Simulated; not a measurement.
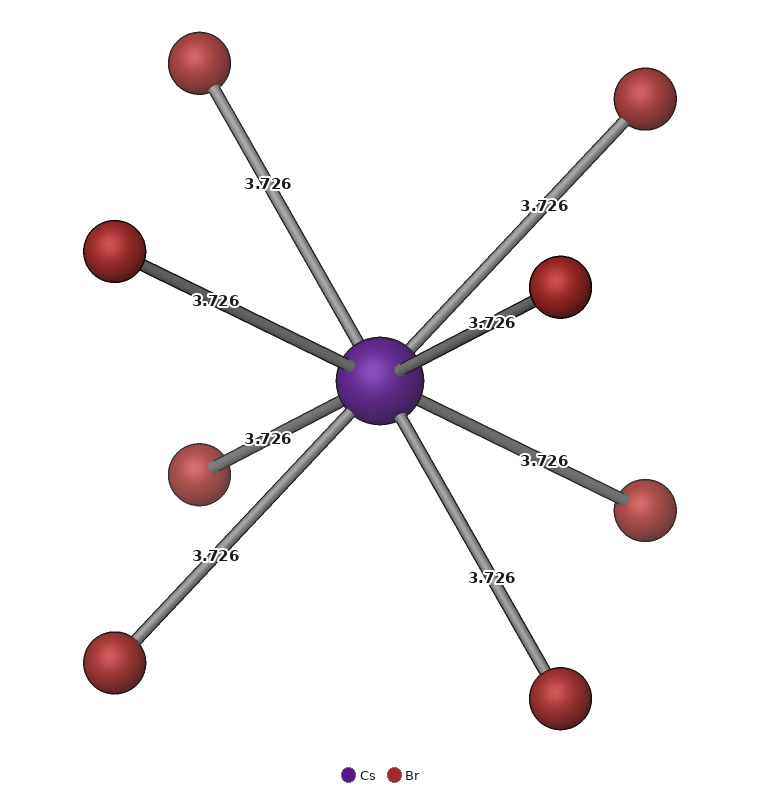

The surroundings of site Cs1 (at 0.000, 0.000, 0.000) in CsBr in space group Pm-3m, with bond lengths in Å.

The cell is taken from coordinates from a relaxation with DFT PBE+D3(BJ), scalar-relativistic, plane waves, PAW.

```xyz
2
Lattice="4.3029 0.0000 0.0000 0.0000 4.3029 0.0000 0.0000 0.0000 4.3029" Properties=species:S:1:pos:R:3 pbc="T T T"
Cs    0.0000    0.0000    0.0000
Br    2.1514    2.1514    2.1514
```

Bond valence s = exp((R0 − d)/b), R0 fitted to published crystal structures with b = 0.37 Å; R0 in Å: Cs+–Br 2.961.

Calculate the bond-valence sum of Cs1 from the bonds drawn.

8 × 0.126 = 1.01 v.u., against a formal valence of 1: a close match.

And over the whole structure?

| site | x, y, z | formal valence | bond-valence sum | difference |
| --- | --- | --- | --- | --- |
| Cs1 | 0.000, 0.000, 0.000 | +1 | 1.01 | 0.01 |
| Br1 | 0.500, 0.500, 0.500 | −1 | 1.01 | 0.01 |

These sums include all anions within 5 Å. The global instability index (root mean square of the differences over all atoms) is 0.01 v.u.: little strain. Cells relaxed with PBE tend to have slightly long bonds, which lowers the sums.

Run time: the PBE+D3(BJ) cell relaxation behind this (2 atoms in its input) needed 3.1 s of wall time on one thread of Intel Xeon 6975P-C (Granite Rapids), with a peak memory of 0.41 GiB. The host was shared, so the time is rough. The program was a development build.
